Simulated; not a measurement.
**V: band-structure calculation**

The run: band-structure calculation of V (Im-3m, 1 atom in the cell). Method and program: DFT PBE, scalar-relativistic, plane waves, PAW, no spin polarisation.

The structure derives from an entry of the Crystallography Open Database. Figures and captions count atoms from 1; the log counts them from 0 in places.

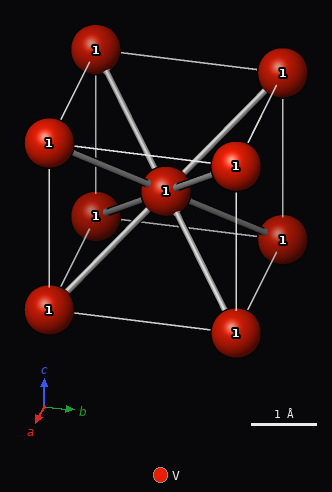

Fig. 1: The structure as given in the input (ball-and-stick view of the cell 2 times as large as that of the calculation, set on its symmetry axes, seen at an oblique angle; atoms are numbered from 1 in the order of the input).

Key numbers:

| quantity | value |
| --- | --- |
| outcome | converged |
| space group (tolerance 0.01 Å) | Im-3m (229) |
| electrons treated | 13 |
| free energy | −2912.4158 eV |
| Fermi energy | 16.538 eV |
| gap on the k-point mesh | none (metallic) |
| pressure | −0.04 GPa |
| largest force (length of the vector) | under 0.001 eV/Å |
| hardware | 1 thread of Arm Neoverse V1, 24 GiB of memory available, shared host |
| wall time | 16 s |
| peak memory | 0.33 GiB |

Remarks:

The run has no spin polarisation, so a magnetic state may lie lower.

The input:
```yaml
crystal:
  lattice:
    - [-1.4986106527, 1.4986106527, 1.4986106527]
    - [1.4986106527, -1.4986106527, 1.4986106527]
    - [1.4986106527, 1.4986106527, -1.4986106527]
  atoms:
    - { symbol: V, position: [0.0, 0.0, 0.0] }
basis:
  ecutwfc: 420
kpoints:
  mp_grid: { grid: [20, 20, 20] }
  band_path:
    path:
      - [[0.0, 0.0, 0.0], [0.5, -0.5, 0.5], [0.0, 0.0, 0.5], [0.0, 0.0, 0.0], [0.25, 0.25, 0.25], [0.5, -0.5, 0.5]]
      - [[0.25, 0.25, 0.25], [0.0, 0.0, 0.5]]
    npoints: 14
hamiltonian:
  xc: pbe
scf:
  occupations: { method: gaussian, width: 0.1 }
  n_extra_bands: 6
output:
  forces: true
  stress: true
  eigenvalues: true
  populations: true
  dos: { projected: true, de: 0.02, nscf_kmesh: { grid: [30, 30, 30] } }
  bader: true
  write_density: true
  write_potential: true
  elf: true
  volumetric_format: npy
```

Launch command:
```bash
dft run input.yaml --threads 1 --pin off --max-ram 2560MiB --backend cpu --events-out ev --progress --plain --runs-dir out
```

The program's output:
```
scf.n_extra_bands = 6 over 7 filled bands (N_el = 13.0): the run solves 13 bands
Engine: dft, aarch64-unknown-linux-gnu
Pseudopotentials: kind: paw
Pseudopotential: V, paw, valence charge 13, recommended cutoff 420 eV (normal), V.paw
Functional definition: PBE
  parameter kappa = 0.804
  parameter beta = 0.06672455060314922
  exchange = pbe_x(kappa = kappa, mu = beta*pi^2/3)
  correlation = pbe_c(beta = beta)
Crystal: 1 atoms, lattice volume = 13.463 Å³
Basis set: ecut = 420 eV, 249 PW (Γ), exchange–correlation on 36×36×36 points (8 copies of the dense FFT grid, shifted against one another)
Bands: 13, of which v1, the nominal top of the filled ones, is band 7 counted from 1 (6 counted from 0)
Symmetry: 48 space group operations
Space group: Im-3m (ITA 229), of the structure as read, at distance tolerance 2.4e-5 Å
k-points: 256 of 8000
Non-local potential: V, projectors of the file, l = 0: 3, l = 1: 2, l = 2: 3, l = 3: 1
PAW form: soft (Blöchl's): semilocal exchange-correlation on the pseudo side does not see the compensation charge
PAW one-centre angular grid: V, 590 points (default); XC on 64 Gauss nodes
Initial density: superposition of atomic densities (neutral atoms: chi_scale 0, normalization atom), corrected by the library's trained network
Initial wavefunctions: pseudopotential atomic-orbital guess
Functional: x = pbe(κ = 0.804, μ = 0.2195149727645171), c = pbe(β = 0.06672455060314922)
SCF iter   1: F=—  HF=-2912.415730 eV  |F-HF|=—  |Δ(HF+E_count)|=         —  Δρ=4.91e-3  dr2=8.68e-4  ethr=1.77e-3  ⟨swp⟩=4.3  Hψ=15935  notcnv=0
preconditioner: auto → none  [metal: Δε(μ)=0.002 eV  Ē_g=10.410 eV  σ=0.100 eV  W_gap=0.01  n_scr=0 (ndim 8)  ℏωp=22.6 eV  f_vac=0.000  D(μ)=1.75/eV (n_scr^D=18)]
SCF iter   2: F=—  HF=-2912.415745 eV  |F-HF|=—  |Δ(HF+E_count)|=   1.43e-5  Δρ=2.48e-3  dr2=2.24e-4  ethr=6.68e-6  ⟨swp⟩=1.0  Hψ=5376  notcnv=0
SCF iter   3: F=—  HF=-2912.415802 eV  |F-HF|=—  |Δ(HF+E_count)|=   5.75e-5  Δρ=4.12e-4  dr2=1.64e-5  ethr=1.72e-6  ⟨swp⟩=1.8  Hψ=3558  notcnv=0
SCF iter   4: F=—  HF=-2912.415794 eV  |F-HF|=—  |Δ(HF+E_count)|=   8.47e-6  Δρ=3.81e-5  dr2=7.81e-8  ethr=1.26e-7  ⟨swp⟩=2.8  Hψ=4517  notcnv=0
iter 5 did not close the SCF: its close was put off for the readings that it lacked (scf_convergence_deferred on its scf_iter line)
SCF iter   5: F=-2912.415794 eV  HF=-2912.415794 eV  |F-HF|=7.91e-8  |Δ(HF+E_count)|=   2.88e-8  Δρ=3.15e-5  dr2=8.97e-8  ethr=6.01e-10  ⟨swp⟩=2.0  Hψ=4610  notcnv=0
SCF iter   6: F=-2912.415794 eV  HF=-2912.415794 eV  |F-HF|=3.07e-10  |Δ(HF+E_count)|=   2.70e-8  Δρ=2.58e-6  dr2=4.24e-10  ethr=6.01e-10  ⟨swp⟩=6.0  Hψ=17126  notcnv=0
SCF 1 converged in 6 iterations: F = -2912.415794 eV  dr2 = 4.24e-10
  greatest PAW one-centre occupation: 1.000 electrons in one spin orbital (limit 2), on the V atom at site 0 (counted from 0), in its partial waves of l = 0
NSCF: frozen V_eff on 86 k-points
NSCF: frozen V_eff on 752 k-points
SCF converged after 6 iterations
Free energy (F): -2912.415794 eV
Harris-Foulkes:  -2912.415794 eV  (|F-HF|=3.07e-10)
Internal energy: -2912.407043 eV  (E = F + TS)
E sigma→0 (E₀):  -2912.411418 eV
Entropy (-TS):   -0.008750 eV (-8.750 meV/atom)
Fermi energy:    16.538186 eV
--- Per-component energies (eV) ---
  E_band       = -144.302905
  E_kinetic    = 336.458332
  E_local      = -893.268619  (includes V_loc(G=0)·N_el)
  E_nonlocal   = -45.630657
  E_hartree    = 410.671749
  E_xc         = -130.534685
  E_vxc        = -165.493461  (∫ρ·V_xc dr)
  E_paw        = -1112.698251  (= ΣΔE_a)
  E_vpaw       = -197.711497  (= ΣTr[D̂ρ^β])
  E_aug_tail   = 0.000254  (compensation charges beyond the density's cutoff)
  E_ewald      = -1477.405166
  E_smearing   = -0.008750  (= −TS)
  E_closure    = 0.000000  (closes the sum)
  Σ components = -2912.415794   (vs F -2912.415794, Δ=0.00e0)
--- Forces (eV/Å), atoms counted from 1 ---
  atom   1  V     -0.00000000    -0.00000000    -0.00000000
  max |Σ_I F_I| component: 1.18e-32 eV/Å
--- Stress (GPa, compression-positive) ---
       -0.037683       0.000000       0.000000
        0.000000      -0.037683      -0.000000
        0.000000      -0.000000      -0.037683
  P = ⅓ Tr σ = -0.0377 GPa (-0.377 kbar)
--- Band table (eV; the first three rows and the last of 256) ---
  k-point 0: bands = ["-47.1556", "-20.4524", "-20.4524", "-20.4524", "9.9463", "16.9524", "16.9524", "16.9524", "18.9680", "18.9680", "37.0827", "37.0827", "37.0827"]
  k-point 1: bands = ["-47.1508", "-20.4755", "-20.4594", "-20.4525", "10.0476", "16.9090", "16.9438", "17.0249", "18.9170", "18.9709", "36.8890", "37.0663", "37.1660"]
  k-point 2: bands = ["-47.1369", "-20.5424", "-20.4799", "-20.4530", "10.3449", "16.7850", "16.9067", "17.2387", "18.7922", "18.9807", "36.3166", "36.9529", "37.4010"]
  k-point 255: bands = ["-46.8205", "-21.0696", "-21.0696", "-21.0696", "13.5404", "13.5404", "20.2726", "20.2726", "20.2726", "26.7548", "26.7548", "26.7548", "33.4040"]
--- Löwdin populations: 1 site ---
  site symbol       q [e]
     0      V     12.8654
  spilling = 0.010358 (of n_electrons = 13.000000)
--- Bader charges: 1 site ---
  site symbol  charge [e]  shift [e]
     0      V      0.0000     0.0000
  estimated error of the sums over rays = 3.7e-7 e
```

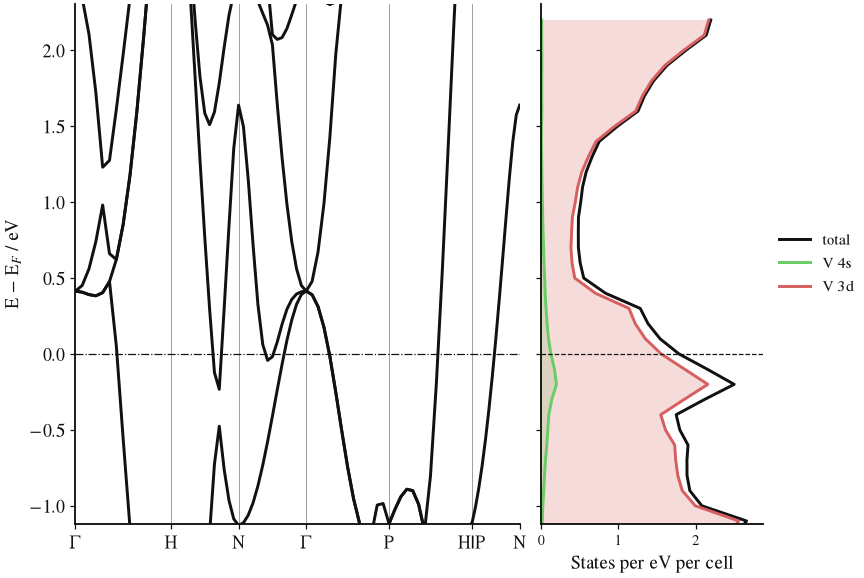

Fig. 2: Band structure along Γ–H–N–Γ–P–H|P–N and density of states (projected on Löwdin-orthogonalised atomic shells), with energies from the Fermi level. Bands cross the Fermi level: a metal at this level of theory.

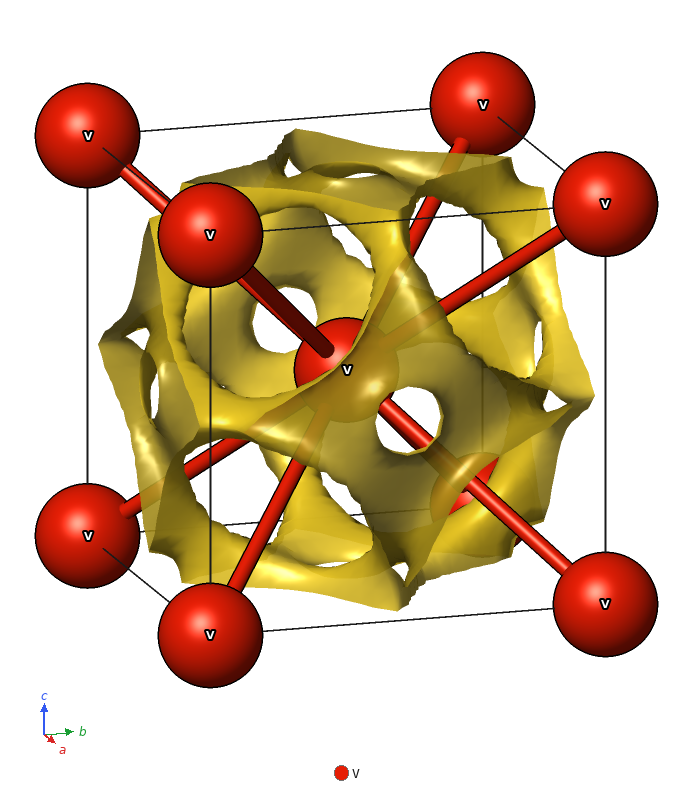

Fig. 3: Isosurface of the electron localisation function at 0.45 (yellow), seen slightly off an axis. Core shells and regions of very low density are left out. Sticks mark near contacts. The outline is the cell set on symmetry axes. Along the contacts the grid gives the following. V–V (2.60 Å): the ELF is about 0.25 at the midpoint; no localised pair between them. The plotted fields are those of the smooth pseudo-waves, so they aren't physical inside the PAW spheres.

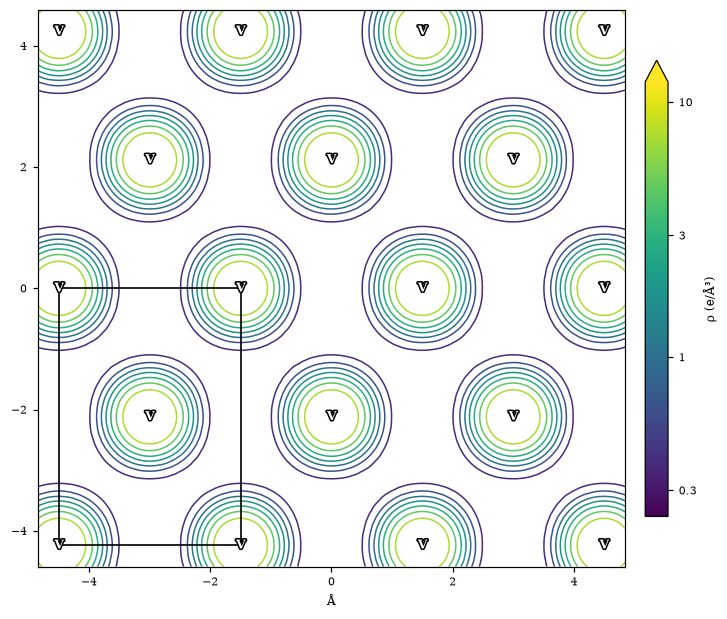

Fig. 4: Valence pseudo-density on the (11̄0) plane of the conventional cell. Atoms in the plane: V. V–V (2.60 Å): the density is about 0.29 e/Å³ at the midpoint. Away from the nuclei the density in this plane falls to 0.24 e/Å³ at its lowest.
